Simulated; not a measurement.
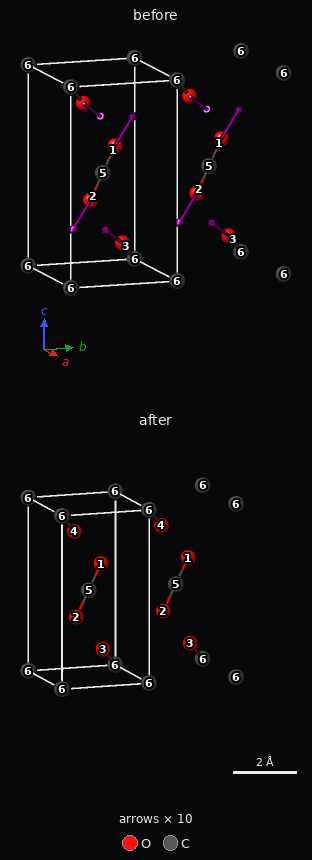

The structure of solid CO2 (set up in Cmce) before (top) and after (bottom) a relaxation, at one scale. The purple arrows give the displacements (the part carried along by the change of the cell is left out), magnified 10 times.

Style: ball-and-stick. Shown: the cell of the calculation, repeated 1 × 2 × 1 with one cell outlined, slightly off an axis.

The run lets cell and atoms move.

Computed with Kohn-Sham DFT of a periodic cell, PBEsol, built-in PAW.

Input
```yaml
crystal:
  lattice:
    - [2.63591123, -2.38737812, 0.0]
    - [2.63591123, 2.38737812, 0.0]
    - [0.0, 0.0, 6.58717491]
  atoms:
    - { symbol: O, position: [0.30650857, 0.69349143, 0.60815661] }
    - { symbol: O, position: [0.69349143, 0.30650857, 0.39184339] }
    - { symbol: O, position: [0.19349143, 0.80650857, 0.10815661] }
    - { symbol: O, position: [0.80650857, 0.19349143, 0.89184339] }
    - { symbol: C, position: [0.5, 0.5, 0.5] }
    - { symbol: C, position: [0.0, 0.0, 0.0] }
hamiltonian:
  xc: pbesol
  pseudopotentials: { kind: paw }
kpoints:
  mp_grid: { grid: [8, 8, 4] }
scf:
  occupations: { method: fermi_dirac, width: 0.05 }
output:
  forces: true
  stress: true
  eigenvalues: true
relax:
  f_tol: 0.01
  max_steps: 40
  cell: { stress_tol: 0.05, p_target: 30.0 }
```

Run as
```bash
dft run input.yaml --threads 2 --pin off --max-ram 5632MiB --backend cpu --events-out ev --progress --plain --runs-dir out
```

Question: Summarise the run.

Answer: The largest moves relative to the cell, 0.17 Å, are those of O1, O2, O3 and O4. O4 goes along [−3 3 −1]. C stays in place. The drawn cell changes as follows: a = b 3.556 → 2.928 Å (−17.7 %), c 6.587 → 5.682 Å (−13.7 %), γ 84.3° → 86.2°; the volume changes by −41.4 %. Near-neighbour distances that change, for instance: O1–C5 1.167 → 1.156 Å. The space group stays Cmce (No. 64). The energy rises by 1.903 eV per cell of the calculation in 10 accepted moves (13 points after the start). With the target pressure of 30 GPa, the enthalpy E + pV changes by −4.523 eV per cell of the calculation. Largest force component: 0.032 eV/Å at the start, under 0.0001 eV/Å at the end. The pressure goes from 0.98 to 30.00 GPa. At 3 points the geometry stayed and the basis and grid were re-selected for the new cell (energy shift of 41.0 meV per cell of the calculation at most each time).

Limits of the set-up: without a dispersion correction the spacing of layers or molecules that only dispersion holds together is unreliable.

Run time: the PBEsol cell relaxation behind this (6 atoms in its input) took 31 s of wall time on 2 threads of Intel Xeon Platinum 8259CL (Skylake/Cascade Lake), with a peak memory of 0.47 GiB. The host was shared with other jobs. The program was a development build.
